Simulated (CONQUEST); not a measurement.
**Single-point calculation of FeAs$_{2}$ (part 1 of 2)**

- system: FeAs$_{2}$ (6 atoms in the cell)
- method: Kohn-Sham DFT of a periodic cell, PBE, PseudoDojo NC PBE, spin-polarised (CONQUEST 1.3)

The structure derives from an entry of the Crystallography Open Database. It belongs to a series of runs on one base structure; here: atoms moved at random by about 0.05 A.

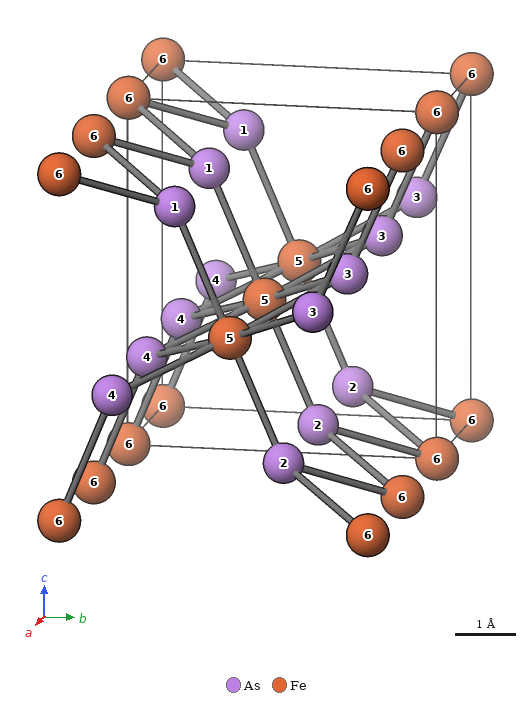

Fig. 1: The structure (ball-and-stick view of the cell of the calculation, repeated 3 × 1 × 1, seen slightly off an axis; atoms are numbered from 1 in the order of the input).

### Input
```
IO.Title FeAs2
IO.Coordinates coords.dat
IO.FractionalAtomicCoords T
IO.Iprint 2
IO.Iprint_init 1
General.NumberOfSpecies 2
General.PseudopotentialType hamann
AtomMove.TypeOfRun static
AtomMove.FullStress T
Grid.GridCutoff 150
DM.SolutionMethod diagon
Diag.MPMesh T
Diag.GammaCentred T
Diag.MPMeshX 7
Diag.MPMeshY 4
Diag.MPMeshZ 3
Diag.kT 0.00183747
minE.SCTolerance 1e-6
SC.MaxIters 100
IO.AtomChargeOutput T
Spin.SpinPolarised T
Spin.FixSpin F
SC.LinearMixingFactor 0.3
SC.MaxPulay 8
%block ChemicalSpeciesLabel
1 74.920 As
2 55.850 Fe
%endblock
%block As
Atom.SpinNeUp 7.5000
Atom.SpinNeDn 7.5000
%endblock
%block Fe
Atom.SpinNeUp 9.5000
Atom.SpinNeDn 6.5000
%endblock
```

Hardware: 1 thread of AMD EPYC (Zen 3), 16 GiB of memory available, shared host.

Launch command:
```bash
OMP_NUM_THREADS=1 Conquest
```

### Log
```
Simulation cell dimensions:     5.4466 a0 x    10.0178 a0 x    11.3115 a0

      Atomic coordinates (a0)
         Atom         X         Y         Z  Species
            1    2.7081    3.2124    9.7917        1
            2    2.7716    6.7618    1.5955        1
            3    0.0617    8.2799    7.2271        1
            4    0.0707    1.7656    4.2039        1
            5    2.6540    5.0011    5.5777        2
            6    5.3722    0.0183   11.3047        2

         Monkhorst-Pack mesh:   7 x   4 x   3 gamma-centred
        This calculation includes non-local pseudopotentials,
         with a maximum core radius of      6.96235608

    Job title: FeAs2
    Job to be run: static calculation

    Ground state search:
      Support functions represented with PAO basis
      1:1 PAO to SF mapping
      Spin-polarised electrons; population difference free
      Solving for the K matrix using diagonalisation
      Using Fermi-Dirac smearing

    Integration grid size:     32 x   60 x   64

    Integration grid spacing:  0.170 a0 x 0.167 a0 x 0.177 a0

    Number of species:  2
    --------------------------------------------------------
    |   #  mass (au)  Charge (e)  SF Rad (a0)  NSF  Label  |
    --------------------------------------------------------
    |   1     74.920      15.000        7.246   18  As     |
    |   2     55.850      16.000        7.070   19  Fe     |
    --------------------------------------------------------
          SCF tolerance:                 0.00000100
          SCF iterations:               100

    The functional used will be GGA PBE96

           radial cut-off to be used is taken to be max PAO cut-off radius for this species:    6.962356

           greatest ang. mom. for making density from PAOs:  2

           radial cut-off to be used is taken to be max PAO cut-off radius for this species:    6.878695

           greatest ang. mom. for making density from PAOs:  2
    Minimum blocs/proc is     1920. Maximum blocs/proc is     1920
    set_atom_dens: In set_atomic_density, electrons (spin=1):      49.000000000000
    set_atom_dens: In set_atomic_density, electrons (spin=2):      43.000000000000
 matrix_size & matrix_size_padH =          110         110

    Screened ion int: energy:    -530.766728733136 Ha

    new_SC_potl: Starting.  Tolerance:  0.10000E-05

    PulayMixSC: Starting Pulay mixing, A_up =  0.300 A_dn =  0.300
    PulayMixSC: Spin populations are to be relaxed.
          Harris-Foulkes Energy            :      -674.939955720062812 Ha
          GroundState Energy (E-(1/2)TS)   :      -674.940751730349461 Ha
          Free Energy (E-TS)               :      -674.941547740636224 Ha
          DFT Total Energy                 :      -674.353851572913754 Ha
          Total number of electrons        :        91.999999999998622
          Number of electrons spin up      :        48.999999999998629
          Number of electrons spin down    :        42.999999999999993
          Spin polarisation (NeUP - NeDN)  :         5.999999999998636
    PulayMixSC: Pulay iteration     1 residual:              0.65934E-02
          Harris-Foulkes Energy            :      -675.088202171839839 Ha
          GroundState Energy (E-(1/2)TS)   :      -675.088717304320994 Ha
          Free Energy (E-TS)               :      -675.089232436802035 Ha
          DFT Total Energy                 :      -673.239603366411302 Ha
          Total number of electrons        :        92.000018849940886
          Number of electrons spin up      :        48.388012260345114
          Number of electrons spin down    :        43.612006589595772
          Spin polarisation (NeUP - NeDN)  :         4.776005670749342
    PulayMixSC: Pulay iteration     2 residual:              0.72087E-02
          Harris-Foulkes Energy            :      -674.913910672599968 Ha
          GroundState Energy (E-(1/2)TS)   :      -674.914406130351381 Ha
          Free Energy (E-TS)               :      -674.914901588102907 Ha
          DFT Total Energy                 :      -674.544573155451758 Ha
          Total number of electrons        :        92.000023354489599
          Number of electrons spin up      :        48.246330353740646
          Number of electrons spin down    :        43.753693000748953
          Spin polarisation (NeUP - NeDN)  :         4.492637352991693
    PulayMixSC: Pulay iteration     3 residual:              0.45346E-02
          Harris-Foulkes Energy            :      -675.229894796515055 Ha
          GroundState Energy (E-(1/2)TS)   :      -675.230446025133688 Ha
          Free Energy (E-TS)               :      -675.230997253752321 Ha
          DFT Total Energy                 :      -669.113787517090145 Ha
          Total number of electrons        :        92.000037026170290
          Number of electrons spin up      :        47.787114646924913
          Number of electrons spin down    :        44.212922379245377
          Spin polarisation (NeUP - NeDN)  :         3.574192267679535
    PulayMixSC: Pulay iteration     4 residual:              0.10345E-01
          Harris-Foulkes Energy            :      -674.921118190991820 Ha
          GroundState Energy (E-(1/2)TS)   :      -674.921647955956360 Ha
          Free Energy (E-TS)               :      -674.922177720921013 Ha
          DFT Total Energy                 :      -674.702044072920444 Ha
          Total number of electrons        :        92.000058844924482
          Number of electrons spin up      :        47.017152983124390
          Number of electrons spin down    :        44.982905861800091
          Spin polarisation (NeUP - NeDN)  :         2.034247121324299
    PulayMixSC: Pulay iteration     5 residual:              0.22889E-02
          Harris-Foulkes Energy            :      -674.910754439039010 Ha
          GroundState Energy (E-(1/2)TS)   :      -674.911520265385548 Ha
          Free Energy (E-TS)               :      -674.912286091732199 Ha
          DFT Total Energy                 :      -674.811794113563565 Ha
          Total number of electrons        :        92.000065037236709
          Number of electrons spin up      :        46.715596581800540
          Number of electrons spin down    :        45.284468455436169
          Spin polarisation (NeUP - NeDN)  :         1.431128126364371
    PulayMixSC: Pulay iteration     6 residual:              0.18186E-02
          Harris-Foulkes Energy            :      -674.909103564612565 Ha
          GroundState Energy (E-(1/2)TS)   :      -674.909899613963717 Ha
          Free Energy (E-TS)               :      -674.910695663314755 Ha
          DFT Total Energy                 :      -674.866608740563038 Ha
          Total number of electrons        :        92.000065186384006
          Number of electrons spin up      :        46.685026814700088
          Number of electrons spin down    :        45.315038371683919
          Spin polarisation (NeUP - NeDN)  :         1.369988443016169
    PulayMixSC: Pulay iteration     7 residual:              0.13361E-02
          Harris-Foulkes Energy            :      -674.908956883002475 Ha
          GroundState Energy (E-(1/2)TS)   :      -674.909702795154658 Ha
          Free Energy (E-TS)               :      -674.910448707306728 Ha
          DFT Total Energy                 :      -674.906175099912161 Ha
          Total number of electrons        :        92.000062813179426
          Number of electrons spin up      :        46.503827029111498
          Number of electrons spin down    :        45.496235784067927
          Spin polarisation (NeUP - NeDN)  :         1.007591245043571
    PulayMixSC: Pulay iteration     8 residual:              0.71439E-03
          Harris-Foulkes Energy            :      -674.909818687020334 Ha
          GroundState Energy (E-(1/2)TS)   :      -674.910514410100745 Ha
          Free Energy (E-TS)               :      -674.911210133181157 Ha
          DFT Total Energy                 :      -674.901208678621401 Ha
          Total number of electrons        :        92.000062322420348
          Number of electrons spin up      :        46.440058315553379
          Number of electrons spin down    :        45.560004006866976
          Spin polarisation (NeUP - NeDN)  :         0.880054308686404
    PulayMixSC: Pulay iteration     9 residual:              0.78898E-03
          Harris-Foulkes Energy            :      -674.913264685695594 Ha
          GroundState Energy (E-(1/2)TS)   :      -674.913684457045861 Ha
          Free Energy (E-TS)               :      -674.914104228396127 Ha
          DFT Total Energy                 :      -674.907298192360031 Ha
          Total number of electrons        :        92.000063013722354
          Number of electrons spin up      :        46.194187770308162
          Number of electrons spin down    :        45.805875243414192
          Spin polarisation (NeUP - NeDN)  :         0.388312526893969
    PulayMixSC: Pulay iteration    10 residual:              0.71980E-03
          Harris-Foulkes Energy            :      -674.913888308532023 Ha
          GroundState Energy (E-(1/2)TS)   :      -674.914206734026266 Ha
          Free Energy (E-TS)               :      -674.914525159520394 Ha
          DFT Total Energy                 :      -674.912828473216109 Ha
          Total number of electrons        :        92.000062453327729
          Number of electrons spin up      :        46.055896903260859
          Number of electrons spin down    :        45.944165550066863
          Spin polarisation (NeUP - NeDN)  :         0.111731353193996
    PulayMixSC: Pulay iteration    11 residual:              0.57229E-03
          Harris-Foulkes Energy            :      -674.912872001001347 Ha
          GroundState Energy (E-(1/2)TS)   :      -674.913278701991317 Ha
          Free Energy (E-TS)               :      -674.913685402981400 Ha
          DFT Total Energy                 :      -674.913132105120894 Ha
          Total number of electrons        :        92.000061751342173
          Number of electrons spin up      :        46.175519892924335
          Number of electrons spin down    :        45.824541858417831
          Spin polarisation (NeUP - NeDN)  :         0.350978034506504
    PulayMixSC: Pulay iteration    12 residual:              0.53725E-03
          Harris-Foulkes Energy            :      -674.912677175634030 Ha
          GroundState Energy (E-(1/2)TS)   :      -674.913099939378526 Ha
          Free Energy (E-TS)               :      -674.913522703123135 Ha
          DFT Total Energy                 :      -674.912994888372737 Ha
          Total number of electrons        :        92.000061831802753
          Number of electrons spin up      :        46.193843317683012
          Number of electrons spin down    :        45.806218514119742
          Spin polarisation (NeUP - NeDN)  :         0.387624803563270
    PulayMixSC: Pulay iteration    13 residual:              0.54367E-03
    PulayMixSC: Pulay iteration is reset !!  at  13 th iteration
          Harris-Foulkes Energy            :      -674.913515287502491 Ha
          GroundState Energy (E-(1/2)TS)   :      -674.913875887330732 Ha
          Free Energy (E-TS)               :      -674.914236487158860 Ha
          DFT Total Energy                 :      -674.912163640810149 Ha
          Total number of electrons        :        92.000060133275525
          Number of electrons spin up      :        46.134750274002158
          Number of electrons spin down    :        45.865309859273360
          Spin polarisation (NeUP - NeDN)  :         0.269440414728798
    PulayMixSC: Pulay iteration    14 residual:              0.54185E-03
          Harris-Foulkes Energy            :      -674.914064147521685 Ha
          GroundState Energy (E-(1/2)TS)   :      -674.914439899103172 Ha
          Free Energy (E-TS)               :      -674.914815650684773 Ha
          DFT Total Energy                 :      -674.900557793859207 Ha
          Total number of electrons        :        92.000060511703609
          Number of electrons spin up      :        46.152375633498636
          Number of electrons spin down    :        45.847684878204973
          Spin polarisation (NeUP - NeDN)  :         0.304690755293663
    PulayMixSC: Pulay iteration    15 residual:              0.65529E-03
          Harris-Foulkes Energy            :      -674.915468562180877 Ha
          GroundState Energy (E-(1/2)TS)   :      -674.915720043138776 Ha
          Free Energy (E-TS)               :      -674.915971524096562 Ha
          DFT Total Energy                 :      -674.896199706400921 Ha
          Total number of electrons        :        92.000058160514726
          Number of electrons spin up      :        46.047694849952677
          Number of electrons spin down    :        45.952363310562056
          Spin polarisation (NeUP - NeDN)  :         0.095331539390621
    PulayMixSC: Pulay iteration    16 residual:              0.67098E-03
          Harris-Foulkes Energy            :      -674.915165584620354 Ha
          GroundState Energy (E-(1/2)TS)   :      -674.915343700685412 Ha
          Free Energy (E-TS)               :      -674.915521816750584 Ha
          DFT Total Energy                 :      -674.912001530787734 Ha
```
